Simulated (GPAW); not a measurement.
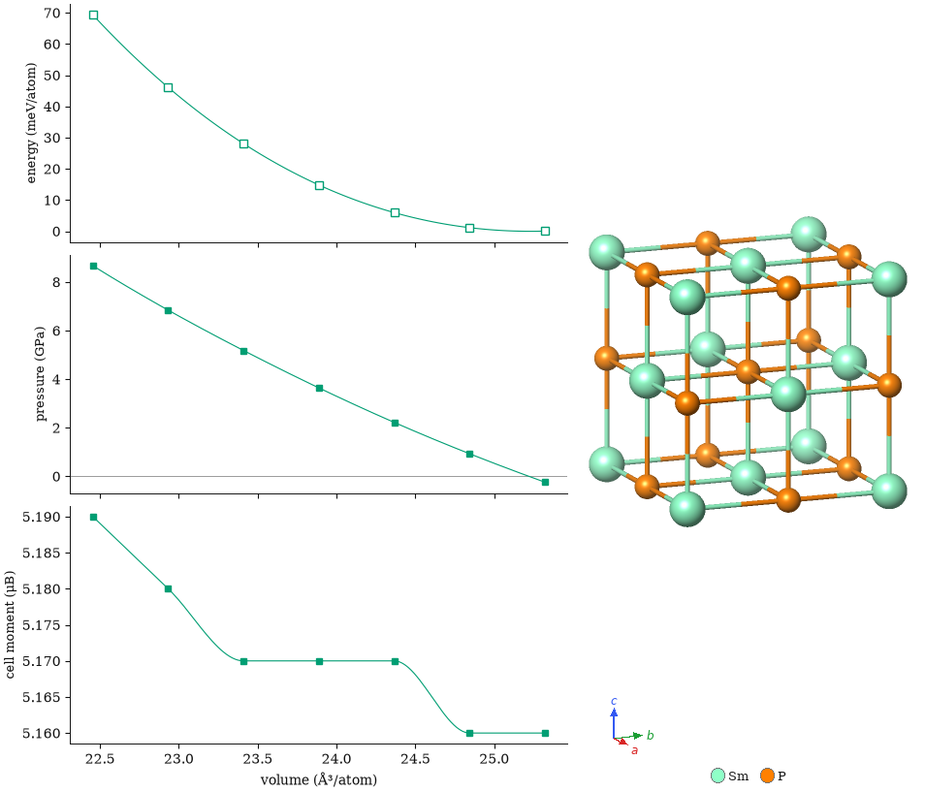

The plot gives the computed energy, pressure and cell moment against volume for SmP, space group Fm-3m (No. 225). The conventional cell is drawn beside the plot.

The given structure:
```
CELL_PARAMETERS angstrom
0.00000 2.88000 2.88000
2.88000 0.00000 2.88000
2.88000 2.88000 0.00000
ATOMIC_POSITIONS crystal
Sm 0.00000 0.00000 0.00000
P 0.50000 0.50000 0.50000
```

Calculation (GPAW 26.7.0): PAW DFT in plane waves, on a grid or in atomic orbitals, collinear spins; energies at scaled volumes of the given cell, shape and fractions fixed, counted from the fit's minimum, third-order Birch-Murnaghan fit. Level: PBE, collinear spin.

k mesh 6×6×6; occupations Fermi–Dirac; smearing width 0.05 eV; potentials GPAW PAW data sets (gpaw data 1.2.1); wave cutoff 800 eV; program settings basis pw.

Tabulate the plotted points.

```
volume (Å³/atom)  energy (meV/atom)  pressure (GPa)  cell moment (μB)
           22.45              69.30            8.67              5.19
           22.93              46.08            6.84              5.18
           23.41              28.07            5.18              5.17
           23.89              14.82            3.64              5.17
           24.37               5.98            2.22              5.17
           24.84               1.17            0.93              5.16
           25.32               0.06           -0.24              5.16
```

Caveats: compensation charges of f shells cut short; the fit and the printed pressures may not fully agree, or the minimum may lie near the end of the range; may lie on a higher state.

The PBE equation of state behind this (2 atoms in its input) needed 6.8 min of wall time on one thread of Intel Xeon Platinum 8375C (Ice Lake). The host was shared, so the time is rough.
